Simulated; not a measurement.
System: Ta, space group P6_3/mmc (No. 194).

Structure:
```xyz
2
Lattice="2.8669 0.0000 0.0000 -1.4335 2.4828 0.0000 0.0000 0.0000 5.0914" Properties=species:S:1:pos:R:3 pbc="T T T"
Ta    1.4335    0.8276    3.8186
Ta    0.0000    1.6552    1.2729
```

Method: homogeneous strain of a crystal along one Voigt pattern with engineering shear, fractional coordinates fixed, by plane-wave density functional theory with PAW datasets, free energies less that of the undisturbed cell, pressure positive in compression; scalar-relativistic. Level: PBEsol, no spin polarisation.

- wave cutoff: 420 eV
- k mesh: 24×24×12
- occupations: Gaussian
- smearing width: 0.15 eV
- k shift: (0, 0, 0) (mesh steps)
- start: relaxed
- strain pattern: (0, 0, 1, 0, 0, 0) (xx yy zz yz xz xy with engineering shear)

Predict the energy change, tensile stress summed over the strain pattern and pressure against strain. The strain takes the values −0.0600, −0.0450, −0.0300, −0.0150, 0.0000, 0.0150, 0.0300, 0.0450, 0.0525, 0.0600.

The energy rises on both sides of the starting structure, which is therefore the lowest of these points. The energy change is 68.73 meV/atom at strain −0.0600 and 58.41 meV/atom at 0.0600; the lowest computed point is at strain 0.0000 (0.00 meV/atom), in a single well. The tensile stress summed over the strain pattern rises from −20.8 GPa at strain −0.0600 to 16.1 GPa at 0.0600, and changes sign near 0.000. The pressure falls from 13.6 GPa at strain −0.0600 to −9.4 GPa at 0.0600, and changes sign near 0.000. The slope of stress against strain at the start, which at zero pressure is the clamped-ion constant C33, is 317 GPa.

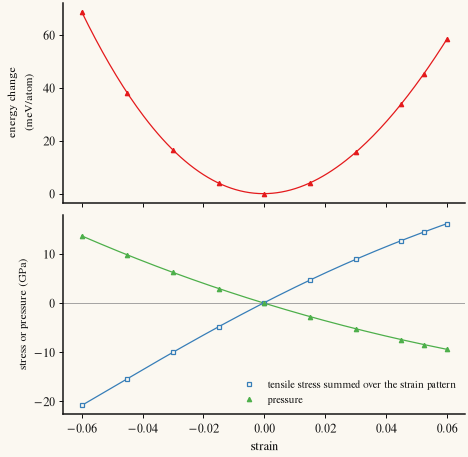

Cost: 10 of the runs behind this (PBEsol single point; inputs of 2 atoms) took 11 to 17 s of wall time each (median 12 s), on one thread of Arm Neoverse V1. Launch command: `dft run input.yaml --threads 1 --pin off --max-ram 2560MiB --backend cpu --events-out ev --progress --plain --runs-dir out`. The hosts were shared, so the times are rough. The program was a development build.
